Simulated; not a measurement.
System: a slab cut from TaSi₂ (slab content Ta₇Si₁₄), space group P6_422 (No. 181).

Starting cell:
```
CELL_PARAMETERS angstrom
4.80560 0.00000 0.00000
-2.40280 4.16180 0.00000
0.00000 0.00000 6.59720
ATOMIC_POSITIONS crystal
Ta 0.50000 0.00000 0.00000
Ta 0.50000 0.50000 0.66667
Ta 0.00000 0.50000 0.33333
Si 0.15891 0.31783 0.00000
Si 0.84109 0.15891 0.66667
Si 0.68217 0.84109 0.33333
Si 0.84109 0.68217 0.00000
Si 0.15891 0.84109 0.66667
Si 0.31783 0.15891 0.33333
```

One of the inputs:
```
crystal:
  lattice:
    - [4.8056401735, 0.0, 0.0]
    - [-2.4028200868, 4.1618064717, 0.0]
    - [0.0, 0.0, 28.1943380557]
  atoms:
    - { symbol: Ta, position: [0.5, 0.0, 0.266010856] }
    - { symbol: Si, position: [0.8410854451, 0.6821708903, 0.266010856] }
    - { symbol: Si, position: [0.1589145549, 0.3178291097, 0.266010856] }
    - { symbol: Ta, position: [0.0, 0.5, 0.3440072373] }
    - { symbol: Si, position: [0.6821708903, 0.8410854451, 0.3440072373] }
    - { symbol: Si, position: [0.3178291097, 0.1589145549, 0.3440072373] }
    - { symbol: Ta, position: [0.5, 0.5, 0.4220036187] }
    - { symbol: Si, position: [0.1589145549, 0.8410854451, 0.4220036187] }
    - { symbol: Si, position: [0.8410854451, 0.1589145549, 0.4220036187] }
    - { symbol: Ta, position: [0.5, 0.0, 0.5] }
    - { symbol: Si, position: [0.8410854451, 0.6821708903, 0.5] }
    - { symbol: Si, position: [0.1589145549, 0.3178291097, 0.5] }
    - { symbol: Ta, position: [0.0, 0.5, 0.5779963813] }
    - { symbol: Si, position: [0.6821708903, 0.8410854451, 0.5779963813] }
    - { symbol: Si, position: [0.3178291097, 0.1589145549, 0.5779963813] }
    - { symbol: Ta, position: [0.5, 0.5, 0.6559927627] }
    - { symbol: Si, position: [0.1589145549, 0.8410854451, 0.6559927627] }
    - { symbol: Si, position: [0.8410854451, 0.1589145549, 0.6559927627] }
    - { symbol: Ta, position: [0.5, 0.0, 0.733989144] }
    - { symbol: Si, position: [0.8410854451, 0.6821708903, 0.733989144] }
    - { symbol: Si, position: [0.1589145549, 0.3178291097, 0.733989144] }
basis:
  ecutwfc: 420
kpoints:
  mp_grid: { grid: [9, 9, 1] }
hamiltonian:
  xc: pbe
scf:
  occupations: { method: gaussian, width: 0.1 }
output:
  forces: true
  eigenvalues: true
  write_density: true
  write_potential: true
  elf: true
  volumetric_format: npy
relax:
  adjacent_minimum: "off"
  f_tol: 0.02
  max_steps: 60
efield:
  axis: 3
  dipole_correction: true
  ramp_width: 0.04
```

Launched with:
```bash
dft run input.yaml --threads 2 --pin off --max-ram 5120MiB --backend cpu --events-out ev --progress --plain --runs-dir out
```

Computed with an electronic-structure code: spacing and rumpling of the atomic planes of a slab cut from the relaxed bulk cell along the Miller plane (conventional indices), bottom to top, after all atoms relax, plane waves with PAW datasets, Γ-centred k mesh. Level: PBE, no spin polarisation.

space group in which the indices count 181; Miller index h 0; Miller index k 0; Miller index l 1; top plane TaSi2; bottom plane TaSi2; planes 7; surface cell (1, 1); slab thickness as cut 13.19 Å; vacuum 15 Å; surface area 20 Å²; surface a 4.806 Å; surface b 4.806 Å; surface angle 120 °; slab atoms 21; wave cutoff 420 eV; k mesh 9×9×1; occupations Gaussian; smearing width 0.1 eV; boundary dipole corrected.

What does the calculation give for the spacing change of each pair of planes? The cases: 1–2; 2–3; 3–4; 4–5; 5–6; 6–7.

The least value, 0.008 Å, is that of 2–3 and 5–6, and the largest, 0.025 Å, that of 1–2 and 6–7.

```tsv
pair of planes	spacing change (Å)	spacing to next (Å)
1–2	0.025	2.224
2–3	0.008	2.207
3–4	0.010	2.209
4–5	0.010	2.209
5–6	0.008	2.207
6–7	0.025	2.224
```

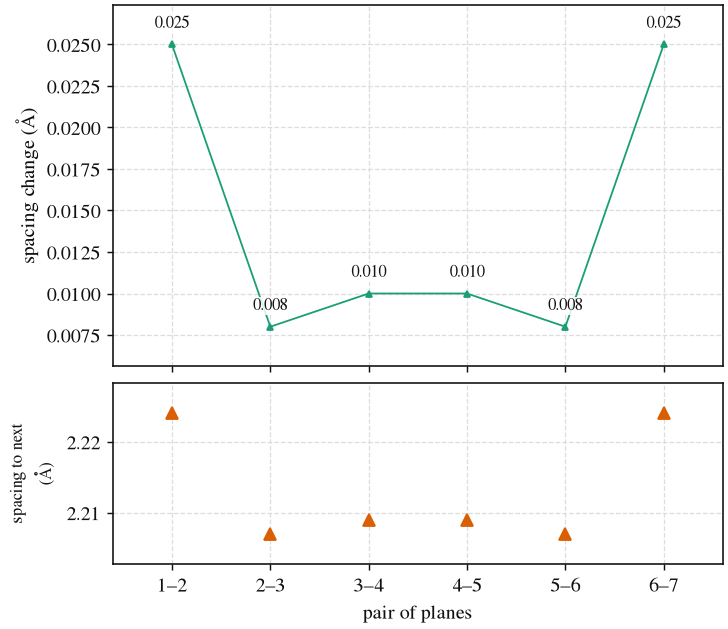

Limits of the calculation: xc potential rough in thin density.

Wall time of the runs: PBE cell relaxation (9 atoms), 88 s; PBE single point (2 runs, 9 to 21 atoms), 9.2 s to 3.2 min each; PBE relaxation (21 atoms), 17 min. They ran on 2 threads of AMD EPYC 7R43 (Zen 3) or Intel Xeon Platinum 8488C (Sapphire Rapids). This isn't a like-for-like benchmark. The hosts were shared with other jobs. The program was a development build.
